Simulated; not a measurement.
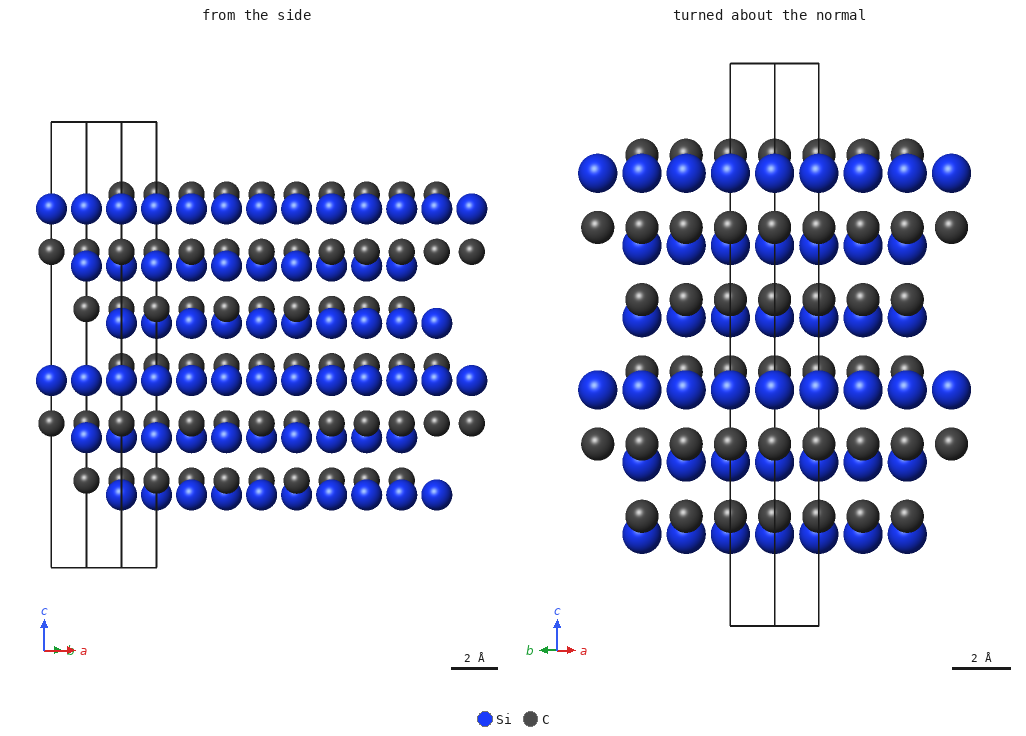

A spheres-only picture of a periodic slab, seen from the side and turned about the normal. The surface normal points up in side views; the box is the simulation cell. 4×4 cells are drawn in the plane, with atoms at the edges repeated.

The cell holds 6 Si, 6 C.

Question: Are the two faces alike, and what ends them?

Answer: The top face ends in C, the bottom face in Si. The faces differ, so the slab can carry a dipole.

Question: How thick is it?

Answer: About 13 Å from the lowest to the highest atom, with about 6 Å of vacuum to the next image.

Question: What is the order of the atomic planes, starting from the top?

Answer: Twelve planes: C / Si / C / Si / C / Si / C / Si / C / Si / C / Si.

It goes back to a structure as deposited in the Crystallography Open Database. The crystal was then opened or pressed together across a cut. A calculation with the program used it as input.

At this level of theory the run's own cell isn't at rest (forces up to 3.0 eV/Å), so its distances can differ from those at equilibrium, the more so the softer the solid.

The r2SCAN single point behind this (12 atoms in its input) took 27 s of wall time on 2 threads of virtual AMD Turin (Zen 5), with a peak memory of 0.77 GiB. The command was `dft run input.yaml --threads 2 --pin off --max-ram 5120MiB --backend cpu --events-out ev --progress --plain --runs-dir out`. The host was shared with other jobs. The program was a development build.
